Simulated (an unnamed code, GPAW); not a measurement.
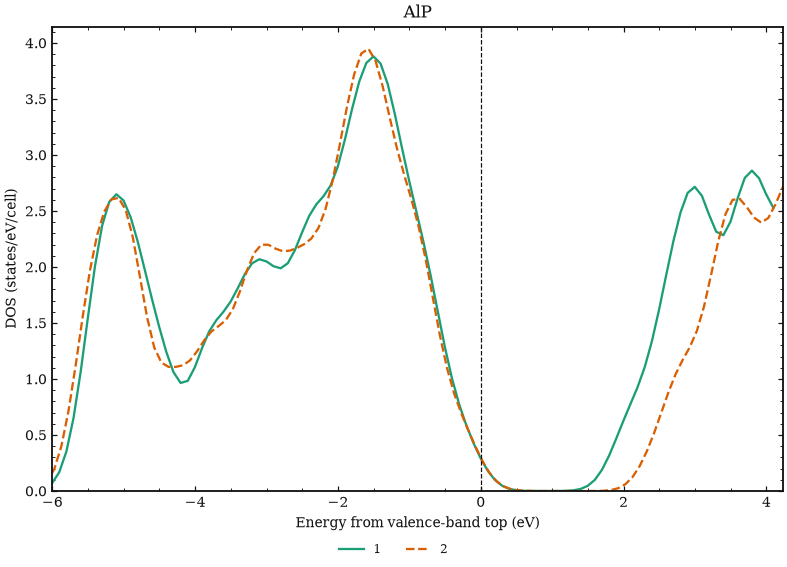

Total densities of states of wurtzite AlP, space group P6_3mc, 4 atoms in the cell (a = 3.863 Å, c = 6.341 Å (hexagonal axes)), by two methods on the same cell. The DOS curves are built from the levels of the k mesh with Gaussians 0.55 eV wide, which also blur the band edges; ripples of that width can come from the mesh. Each is counted from its own valence-band top.

Which curve is which? The methods: LDA (unnamed-code LAPW), r2SCAN (GPAW).

Answer. 1 is LDA (unnamed-code LAPW); 2 is r2SCAN (GPAW). LDA (unnamed-code LAPW) gives a gap of 1.80 eV and r2SCAN (GPAW) gives a gap of 2.30 eV.

Settings. LDA (unnamed-code LAPW): all-electron LAPW, no spin polarisation, no spin-orbit coupling, 8×8×4 k mesh, Fermi-Dirac smearing of 0.05 eV (unnamed code). r2SCAN (GPAW): GPAW PAW data sets (gpaw-data 1.2.1), no spin polarisation, no spin-orbit coupling, 7×7×4 k mesh, 600 eV cutoff, Fermi-Dirac smearing of 0.05 eV (GPAW).

Gaps are the smallest over all k points computed. The two runs differ in program as well. LDA, GGA and most meta-GGA functionals understate gaps. The usual form of AlP is zincblende. r2SCAN (GPAW): the PAW data sets were made with another functional.

Wall time with 4 atoms in the input: LDA band structure in the unnamed code, 18 s on 2 threads of Intel Xeon at 2.7 GHz. The hosts were shared, and the unnamed code was a development build.
